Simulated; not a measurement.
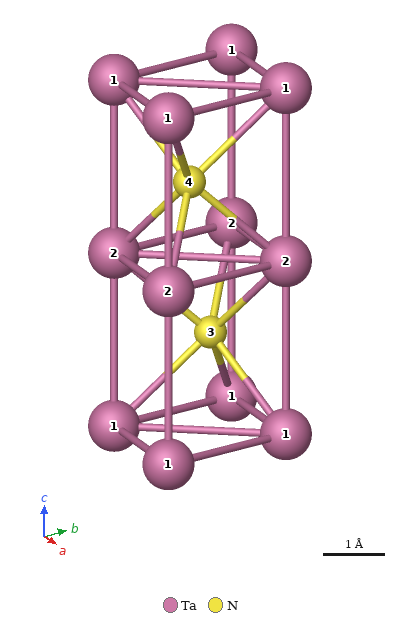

**Figure 1.** The structure as given in the input (ball-and-stick view of the cell of the calculation, seen slightly off an axis; atoms are numbered from 1 in the order of the input). An atom can appear more than once, as a periodic image. Near neighbours in the periodic cell (some may lie outside the picture): Ta has 6 N at 2.24 Å and 8 Ta at 2.92 to 2.95 Å; N has 6 Ta at 2.24 Å.

# Geometry relaxation of TaN

- system: TaN (P6₃/mmc, 4 atoms in the cell)
- method: DFT PBE, scalar-relativistic, plane waves, PAW, no spin polarisation

The structure comes from a database or a generator, so it may or may not be a known phase. Figures and captions count atoms from 1; the log counts them from 0 in places.

## What the program printed
```
Engine: dft, aarch64-unknown-linux-gnu
Pseudopotentials: kind: paw
Pseudopotential: Ta, paw, valence charge 13, recommended cutoff 420 eV (normal), Ta.paw
Pseudopotential: N, paw, valence charge 5, recommended cutoff 420 eV (normal), N.paw
Functional definition: PBE
  parameter kappa = 0.804
  parameter beta = 0.06672455060314922
  exchange = pbe_x(kappa = kappa, mu = beta*pi^2/3)
  correlation = pbe_c(beta = beta)
Crystal: 4 atoms, lattice volume = 43.571 Å³
Basis set: ecut = 420 eV, 847 PW (Γ), exchange–correlation on 40×40×80 points (8 copies of the dense FFT grid, shifted against one another)
Bands: 22, of which v1, the nominal top of the filled ones, is band 18 counted from 1 (17 counted from 0)
Symmetry: 24 space group operations
Space group: P63/mmc (ITA 194), of the structure as read, at distance tolerance 3.5e-5 Å
k-points: 185 of 2592
Non-local potential: Ta, projectors of the file, l = 0: 3, l = 1: 2, l = 2: 2, l = 3: 1
Non-local potential: N, projectors of the file, l = 0: 2, l = 1: 2, l = 2: 1
PAW form: soft (Blöchl's): semilocal exchange-correlation on the pseudo side does not see the compensation charge
PAW one-centre angular grid: Ta, 590 points (default); XC on 64 Gauss nodes
PAW one-centre angular grid: N, 110 points (default); XC on 64 Gauss nodes
Initial density: superposition of atomic densities (neutral atoms: chi_scale 0, normalization atom), corrected by the library's trained network
Initial wavefunctions: pseudopotential atomic-orbital guess
Functional: x = pbe(κ = 0.804, μ = 0.2195149727645171), c = pbe(β = 0.06672455060314922)
SCF iter   1: F=—  HF=-20636.200234 eV  |F-HF|=—  |Δ(HF+E_count)|=         —  Δρ=7.14e-3  dr2=1.56e-2  ethr=1.77e-3  ⟨swp⟩=5.1  Hψ=18066  notcnv=0
preconditioner: auto → Kerker (q_TF=auto, 2.643 Å⁻¹)  [metal: Δε(μ)=0.001 eV  Ē_g=9.399 eV  σ=0.100 eV  W_gap=0.00  n_scr=10 (ndim 8)  ℏωp=25.2 eV  f_vac=0.000  D(μ)=1.14/eV (n_scr^D=4)]
SCF iter   2: F=—  HF=-20636.197806 eV  |F-HF|=—  |Δ(HF+E_count)|=   2.43e-3  Δρ=4.22e-3  dr2=6.30e-3  ethr=4.33e-5  ⟨swp⟩=1.0  Hψ=5556  notcnv=0
SCF iter   3: F=—  HF=-20636.196290 eV  |F-HF|=—  |Δ(HF+E_count)|=   1.52e-3  Δρ=8.56e-4  dr2=2.89e-4  ethr=1.75e-5  ⟨swp⟩=2.3  Hψ=6119  notcnv=0
SCF iter   4: F=—  HF=-20636.196230 eV  |F-HF|=—  |Δ(HF+E_count)|=   6.03e-5  Δρ=3.43e-4  dr2=3.69e-5  ethr=8.04e-7  ⟨swp⟩=2.0  Hψ=5790  notcnv=0
SCF iter   5: F=—  HF=-20636.196206 eV  |F-HF|=—  |Δ(HF+E_count)|=   2.41e-5  Δρ=6.00e-5  dr2=1.19e-6  ethr=1.02e-7  ⟨swp⟩=2.1  Hψ=6329  notcnv=0
SCF iter   6: F=-20636.196206 eV  HF=-20636.196206 eV  |F-HF|=6.67e-8  |Δ(HF+E_count)|=   4.92e-7  Δρ=1.63e-5  dr2=8.65e-8  ethr=2.78e-10  ⟨swp⟩=7.1  Hψ=27161  notcnv=0
SCF 1 converged in 6 iterations: F = -20636.196206 eV  dr2 = 8.65e-8
  greatest PAW one-centre occupation: 0.999 electrons in one spin orbital (limit 2), on the Ta atom at site 1 (counted from 0), in its partial waves of l = 0
relax step   1: F+E_penalty+E_count = -20636.19620630 eV  Δ(F+E_penalty+E_count) = +0.000e0 eV  max|allowed force component| = 2.961e-16 eV/Å  Δτ_max = 0.0000 Å  P = +0.193 GPa  Ω = 43.571 Å³  (6 SCF iters, dr2 threshold 1.00e-7 eV, accepted)
Crystal: 4 atoms, lattice volume = 43.570 Å³
Initial density: handed on by an earlier stage of this run
Initial wavefunctions: those handed on with the density
iter 1 solved again at ethr=3.59e-7 eV; its pass at ethr=3.10e-3 eV (dr2=1.29e-4 eV) is discarded
SCF iter   1: F=—  HF=-20636.195933 eV  |F-HF|=—  |Δ(HF+E_count)|=         —  Δρ=6.25e-4  dr2=1.93e-4  ethr=3.59e-7  ⟨swp⟩=2.9  Hψ=25757  notcnv=0
preconditioner: auto → Kerker (q_TF=auto, 2.643 Å⁻¹)  [metal: Δε(μ)=0.003 eV  Ē_g=9.374 eV  σ=0.100 eV  W_gap=0.02  n_scr=10 (ndim 8)  ℏωp=25.2 eV  f_vac=0.000  D(μ)=1.10/eV (n_scr^D=4)]
SCF iter   2: F=—  HF=-20636.195859 eV  |F-HF|=—  |Δ(HF+E_count)|=   7.42e-5  Δρ=3.60e-4  dr2=6.94e-5  ethr=3.59e-7  ⟨swp⟩=1.9  Hψ=4819  notcnv=0
SCF iter   3: F=—  HF=-20636.195832 eV  |F-HF|=—  |Δ(HF+E_count)|=   2.70e-5  Δρ=1.12e-4  dr2=6.66e-6  ethr=1.93e-7  ⟨swp⟩=2.6  Hψ=6580  notcnv=0
SCF iter   4: F=-20636.195830 eV  HF=-20636.195830 eV  |F-HF|=7.07e-8  |Δ(HF+E_count)|=   1.70e-6  Δρ=3.34e-5  dr2=3.19e-7  ethr=1.11e-9  ⟨swp⟩=7.8  Hψ=28910  notcnv=0
SCF 2 converged in 4 iterations: F = -20636.195830 eV  dr2 = 3.19e-7
relax step   2: F+E_penalty+E_count = -20636.19582987 eV  Δ(F+E_penalty+E_count) = +3.764e-4 eV  max|allowed force component| = 5.089e-16 eV/Å  Δτ_max = 0.0000 Å  P = +0.073 GPa  Ω = 43.570 Å³  energy of the carried Pulay correction = +1.500e-5 eV  (4 SCF iters, dr2 threshold 4.00e-7 eV, rejected (line search))
Crystal: 4 atoms, lattice volume = 43.589 Å³
iter 1 solved again at ethr=1.47e-7 eV; its pass at ethr=3.10e-3 eV (dr2=5.29e-5 eV) is discarded
SCF iter   1: F=—  HF=-20636.196305 eV  |F-HF|=—  |Δ(HF+E_count)|=         —  Δρ=4.38e-4  dr2=8.67e-5  ethr=1.47e-7  ⟨swp⟩=3.0  Hψ=25616  notcnv=0
preconditioner: auto → Kerker (q_TF=auto, 2.643 Å⁻¹)  [metal: Δε(μ)=0.005 eV  Ē_g=9.378 eV  σ=0.100 eV  W_gap=0.03  n_scr=10 (ndim 8)  ℏωp=25.2 eV  f_vac=0.000  D(μ)=1.12/eV (n_scr^D=4)]
SCF iter   2: F=—  HF=-20636.196262 eV  |F-HF|=—  |Δ(HF+E_count)|=   4.38e-5  Δρ=2.51e-4  dr2=3.17e-5  ethr=1.47e-7  ⟨swp⟩=1.6  Hψ=4335  notcnv=0
SCF iter   3: F=—  HF=-20636.196248 eV  |F-HF|=—  |Δ(HF+E_count)|=   1.31e-5  Δρ=4.41e-5  dr2=1.04e-6  ethr=8.81e-8  ⟨swp⟩=2.9  Hψ=7177  notcnv=0
SCF iter   4: F=—  HF=-20636.196249 eV  |F-HF|=—  |Δ(HF+E_count)|=   9.23e-7  Δρ=1.91e-5  dr2=1.12e-7  ethr=2.89e-9  ⟨swp⟩=2.0  Hψ=5658  notcnv=0
SCF iter   5: F=—  HF=-20636.196249 eV  |F-HF|=—  |Δ(HF+E_count)|=   1.63e-8  Δρ=3.92e-6  dr2=4.54e-9  ethr=3.12e-10  ⟨swp⟩=2.1  Hψ=5925  notcnv=0
SCF iter   6: F=—  HF=-20636.196249 eV  |F-HF|=—  |Δ(HF+E_count)|=  2.26e-10  Δρ=5.22e-7  dr2=9.20e-11  ethr=1.26e-11  ⟨swp⟩=2.0  Hψ=5738  notcnv=0
SCF iter   7: F=-20636.196249 eV  HF=-20636.196249 eV  |F-HF|=7.28e-12  |Δ(HF+E_count)|=  2.55e-11  Δρ=8.92e-8  dr2=3.37e-12  ethr=1.00e-12  ⟨swp⟩=6.0  Hψ=18781  notcnv=0
SCF 3 converged in 7 iterations: F = -20636.196249 eV  dr2 = 3.37e-12
relax step   3: F+E_penalty+E_count = -20636.19624938 eV  Δ(F+E_penalty+E_count) = -4.308e-5 eV  max|allowed force component| = 4.152e-16 eV/Å  Δτ_max = 0.0000 Å  P = +0.013 GPa  Ω = 43.589 Å³  energy of the carried Pulay correction = -4.858e-5 eV  (7 SCF iters, accepted)
Initial wavefunctions: pseudopotential atomic-orbital guess (no wavefunctions were taken with the density)
iter 1 solved again at ethr=1.64e-8 eV; its pass at ethr=3.10e-3 eV (dr2=5.89e-6 eV) is discarded
SCF iter   1: F=—  HF=-20636.196324 eV  |F-HF|=—  |Δ(HF+E_count)|=         —  Δρ=5.56e-6  dr2=1.75e-9  ethr=1.64e-8  ⟨swp⟩=3.8  Hψ=31045  notcnv=0
preconditioner: auto → Kerker (q_TF=auto, 2.643 Å⁻¹)  [metal: Δε(μ)=0.003 eV  Ē_g=9.377 eV  σ=0.100 eV  W_gap=0.02  n_scr=10 (ndim 8)  ℏωp=25.2 eV  f_vac=0.000  D(μ)=1.12/eV (n_scr^D=4)]
SCF iter   2: F=—  HF=-20636.196302 eV  |F-HF|=—  |Δ(HF+E_count)|=   2.23e-5  Δρ=2.88e-6  dr2=3.61e-10  ethr=4.87e-12  ⟨swp⟩=2.9  Hψ=8385  notcnv=0
SCF iter   3: F=-20636.196302 eV  HF=-20636.196302 eV  |F-HF|=1.24e-10  |Δ(HF+E_count)|=   1.46e-9  Δρ=8.65e-7  dr2=3.59e-11  ethr=1.00e-12  ⟨swp⟩=5.5  Hψ=21518  notcnv=0
SCF 4 converged in 3 iterations: F = -20636.196302 eV  dr2 = 3.59e-11
relax step   4: F+E_penalty+E_count = -20636.19630192 eV  Δ(F+E_penalty+E_count) = -5.254e-5 eV  max|allowed force component| = 4.152e-16 eV/Å  Δτ_max = 0.0000 Å  P = +0.014 GPa  Ω = 43.589 Å³  stress off target by 1.76e-2 GPa  SCF on the basis re-selected at this cell (its energy is not comparable with the rows above)  (3 SCF iters)
```

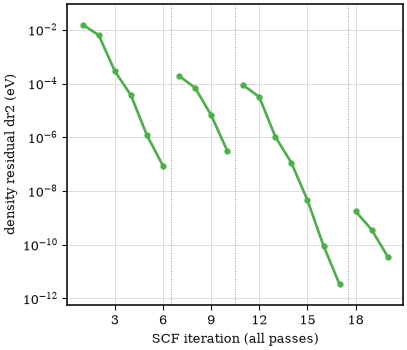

**Figure 2.** Convergence of the self-consistent field: density residual dr2 against the SCF iteration. The dotted lines part the SCF passes of the relaxation: geometry steps, rejected trials and re-solves on a re-selected basis. The passes take 6, 4, 7 and 3 iterations.

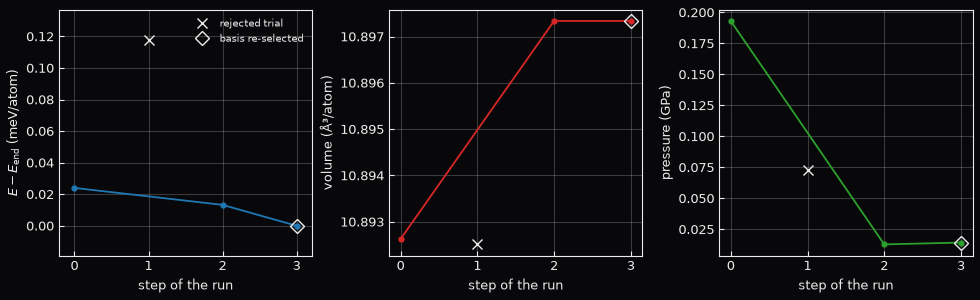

**Figure 3.** Progress of the relaxation, step by step (the first geometry is step 0 here and step 1 in the log). Over 2 geometry steps the energy falls by next to nothing (0.0 meV per atom). All forces vanish by symmetry, so only the cell relaxes. The pressure goes from 0.19 to 0.01 GPa. The line search rejected the trial step at point 1 (counted from 0) and went back. No atom moves by more than 0.005 Å relative to the cell. The space group stays P6_3/mmc (No. 194). A last SCF at the same geometry on a re-selected plane-wave basis shifts the energy by next to nothing (0.0 meV per atom). (Atoms are counted from 1 in the order of the input.)

```
basis re-selected at this cell: Δ(F+E_penalty+E_count) = -5.254e-5 eV, ΔP = +0.001 GPa vs the last step (what re-selecting the basis moved, of the pressure what is left beyond the Pulay correction that the steps carried, after the strain that the cell walked since its last selection, with what the two solves' SCF thresholds leave and, on support functions, any second-order correction that the steps lacked; it is no measure of the basis error at this ecutwfc). This SCF's stress stands 1.76e-2 GPa from its target on what of the cell is left free (relax.cell.stress_tol is 5.00e-2 GPa) and its largest allowed force component is 4.15e-16 eV/Å (relax.f_tol is 1.00e-2 eV/Å): within both
SCF converged after 3 iterations
Free energy (F): -20636.196302 eV
Harris-Foulkes:  -20636.196302 eV  (|F-HF|=1.24e-10)
Internal energy: -20636.190726 eV  (E = F + TS)
E sigma→0 (E₀):  -20636.193514 eV
Entropy (-TS):   -0.005576 eV (-1.394 meV/atom)
Fermi energy:    20.012147 eV
--- Per-component energies (eV) ---
  E_band       = -109.842436
  E_kinetic    = 998.242761
  E_local      = -1215.495625  (includes V_loc(G=0)·N_el)
  E_nonlocal   = 119.974815
  E_hartree    = 408.460415
  E_xc         = -559.536004
  E_vxc        = -564.294763  (∫ρ·V_xc dr)
  E_paw        = -17048.348864  (= ΣΔE_a)
  E_vpaw       = -265.190906  (= ΣTr[D̂ρ^β])
  E_aug_tail   = 0.000424  (compensation charges beyond the density's cutoff)
  E_ewald      = -3339.488647
  E_smearing   = -0.005576  (= −TS)
  E_closure    = -0.000000  (closes the sum)
  Σ components = -20636.196302   (vs F -20636.196302, Δ=0.00e0)
--- Forces (eV/Å), atoms counted from 1 ---
  atom   1  Ta    -0.00000000     0.00000000     0.00000000
  atom   2  Ta     0.00000000     0.00000000    -0.00000000
  atom   3  N      0.00000000     0.00000000     0.00000000
  atom   4  N     -0.00000000     0.00000000    -0.00000000
  max |Σ_I F_I| component: 3.70e-17 eV/Å
--- Stress (GPa, compression-positive) ---
        0.012662       0.000000       0.000000
       -0.000000       0.012662      -0.000000
        0.000000      -0.000000       0.017576
  P = ⅓ Tr σ = 0.0143 GPa (0.143 kbar)
--- Band table (eV; the first three rows and the last of 185) ---
  k-point 0: bands = ["-48.4486", "-48.4119", "-15.5506", "-14.7981", "-14.5399", "-14.5399", "-14.4792", "-14.4792", "2.4725", "4.8281", "10.7683", "15.1984", "15.1984", "15.7160", "16.5131", "18.0228", "18.0228", "19.7890", "19.7890", "20.5812", "20.5812", "22.3283"]
  k-point 1: bands = ["-48.4472", "-48.4133", "-15.5237", "-14.8287", "-14.5376", "-14.5376", "-14.4815", "-14.4815", "2.5467", "4.7086", "10.9351", "15.2607", "15.2609", "15.2609", "16.9348", "17.7528", "17.7528", "20.0566", "20.0566", "20.6249", "20.6249", "22.0320"]
  k-point 2: bands = ["-48.4432", "-48.4173", "-15.4464", "-14.9148", "-14.5311", "-14.5311", "-14.4881", "-14.4881", "2.7615", "4.3917", "11.3939", "14.5015", "15.4466", "15.4466", "17.2174", "17.2174", "17.6284", "20.5465", "20.5465", "20.7444", "20.7444", "21.2817"]
  k-point 184: bands = ["-48.3371", "-48.3371", "-15.2518", "-15.2518", "-15.2369", "-15.2369", "-14.9410", "-14.9410", "4.7954", "4.7954", "12.8875", "12.8875", "14.2497", "14.2497", "14.3200", "14.3200", "19.5874", "19.5874", "22.7067", "22.7067", "23.1406", "23.1406"]
--- Relaxed structure (3 steps of the walk, 2 accepted, 1 SCFs on fresh bases) ---
  F+E_penalty+E_count = -20636.19630192 eV   max|allowed force component| = 4.152e-16 eV/Å   (the final SCF, on the basis selected at the relaxed cell)
  cell:  # Å, volume = 43.5893 Å³
    - [2.9170942814771506, 0.0, 2.1293153339754784e-34]
    - [-1.4585471407385753, 2.526277752993526, 3.1834643932397884e-20]
    - [4.312479779915896e-34, 7.444858626369104e-20, 5.914919092709805]
  atoms:
    - { symbol: Ta, position: [2.3475785503074728e-35, -1.905423490561879e-35, -1.8111358157653425e-71] }
    - { symbol: Ta, position: [2.256949153578792e-35, -2.1064858766735392e-35, 0.5000000000000001] }
    - { symbol: N, position: [0.3333333333333333, 0.6666666666666666, 0.25000000000000006] }
    - { symbol: N, position: [0.6666666666666667, 0.3333333333333333, 0.7500000000000001] }
```

## Trajectory as extended XYZ (Å, eV, eV/Å), 4 frames, from step=1 to step=4
```
4
Lattice="2.9178 0.0000 0.0000 -1.4589 2.5269 0.0000 0.0000 0.0000 5.9094" Properties=species:S:1:pos:R:3:forces:R:3 step=1 energy=-20636.19621 pressure_GPa=0.19
Ta    0.0000    0.0000    0.0000    0.0000   0.0000   0.0000
Ta    0.0000    0.0000    2.9547    0.0000   0.0000   0.0000
N     0.0000    1.6846    1.4774    0.0000   0.0000   0.0000
N     1.4589    0.8423    4.4321    0.0000   0.0000   0.0000
4
Lattice="2.9138 0.0000 0.0000 -1.4569 2.5234 0.0000 0.0000 0.0000 5.9256" Properties=species:S:1:pos:R:3:forces:R:3 step=2 energy=-20636.19583 pressure_GPa=0.07 accepted=F
Ta    0.0000    0.0000    0.0000    0.0000   0.0000   0.0000
Ta    0.0000    0.0000    2.9628    0.0000   0.0000   0.0000
N     0.0000    1.6823    1.4814    0.0000   0.0000   0.0000
N     1.4569    0.8411    4.4442    0.0000   0.0000   0.0000
4
Lattice="2.9171 0.0000 0.0000 -1.4585 2.5263 0.0000 0.0000 0.0000 5.9149" Properties=species:S:1:pos:R:3:forces:R:3 step=3 energy=-20636.19625 pressure_GPa=0.01
Ta    0.0000    0.0000    0.0000    0.0000   0.0000   0.0000
Ta    0.0000    0.0000    2.9575    0.0000   0.0000   0.0000
N     0.0000    1.6842    1.4787    0.0000   0.0000   0.0000
N     1.4585    0.8421    4.4362    0.0000   0.0000   0.0000
4
Lattice="2.9171 0.0000 0.0000 -1.4585 2.5263 0.0000 0.0000 0.0000 5.9149" Properties=species:S:1:pos:R:3:forces:R:3 step=4 energy=-20636.19630 pressure_GPa=0.01
Ta    0.0000    0.0000    0.0000    0.0000   0.0000   0.0000
Ta    0.0000    0.0000    2.9575    0.0000   0.0000   0.0000
N     0.0000    1.6842    1.4787    0.0000   0.0000   0.0000
N     1.4585    0.8421    4.4362    0.0000   0.0000   0.0000
```

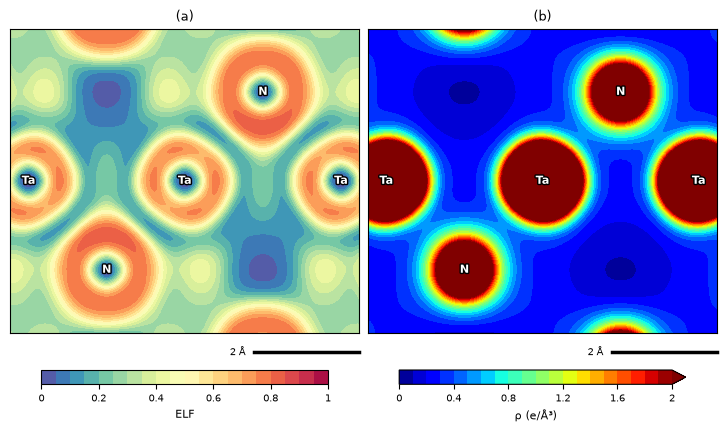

**Figure 4.** (a) electron localisation function; (b) valence electron density on the (110) plane of the conventional cell. Ta–N (2.24 Å): ρ is about 0.51 e/Å³ halfway; the ELF is about 0.15 at the midpoint (a polar contact without a shared pair, in a metal). Ta–Ta (2.96 Å): ρ is about 0.26 e/Å³ halfway; the ELF is about 0.25 at the midpoint; no localised pair between them. Away from the nuclei the density in this plane falls to 0.09 e/Å³ at its lowest. The strong features right at Ta lie inside the PAW spheres (semicore, d or f shells) and say nothing about bonding. The plotted fields are those of the smooth pseudo-waves, so they aren't physical inside the PAW spheres.

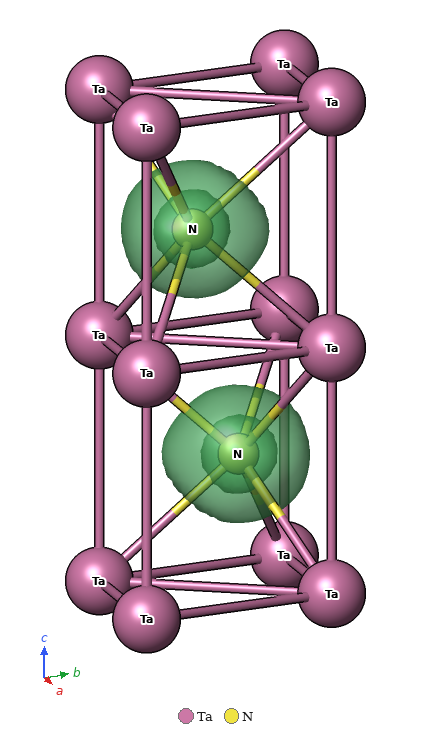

**Figure 5.** Isosurface of the electron localisation function at 0.7 (green), seen slightly off an axis. Core shells and regions of very low density are left out. Sticks mark near contacts. The outline is the cell set on symmetry axes. Along the contacts the grid gives the following. Ta–N (2.24 Å): the ELF is about 0.15 at the midpoint; no shared pair; the contact is polar. Ta–Ta (2.92 Å): the ELF is about 0.30 at the midpoint (no shared electron pair).

This output came from the following input.

## The input
```yaml
crystal:
  lattice:
    - [2.9178189976, 0.0, 0.0]
    - [-1.4589094988, 2.5269053755, 0.0]
    - [0.0, 0.0, 5.9094278934]
  atoms:
    - { symbol: Ta, position: [0.0, 0.0, 0.0] }
    - { symbol: Ta, position: [0.0, 0.0, 0.5] }
    - { symbol: "N", position: [0.3333333333, 0.6666666667, 0.25] }
    - { symbol: "N", position: [0.6666666667, 0.3333333333, 0.75] }
basis:
  ecutwfc: 420
kpoints:
  mp_grid: { grid: [18, 18, 8] }
hamiltonian:
  xc: pbe
scf:
  occupations: { method: gaussian, width: 0.1 }
output:
  forces: true
  stress: true
  eigenvalues: true
  write_density: true
  write_potential: true
  elf: true
  volumetric_format: npy
relax:
  adjacent_minimum: "off"
  f_tol: 0.01
  max_steps: 80
  cell: { stress_tol: 0.05 }
```

Run as:
```bash
dft run input.yaml --threads 1 --pin off --max-ram 2560MiB --backend cpu --events-out ev --progress --plain --runs-dir out
```

## Key numbers

| quantity | value |
| --- | --- |
| outcome | converged |
| space group (tolerance 0.01 Å) | P6₃/mmc (194) |
| electrons treated | 36 |
| free energy | −20636.1963 eV |
| Fermi energy | 20.012 eV |
| gap on the k-point mesh | none (metallic) |
| pressure | 0.01 GPa |
| final volume | 43.59 Å³ |
| largest force (length of the vector) at the end | under 0.001 eV/Å |
| final cell | a = 2.917 Å, b = 2.917 Å, c = 5.915 Å, α = 90.00°, β = 90.00°, γ = 120.00° |
| hardware | 1 thread of Arm Neoverse V1, 24 GiB of memory available, shared host |
| wall time | 42 s |
| peak memory | 0.43 GiB |

## Remarks

Spin–orbit coupling is left out, which matters for Ta.
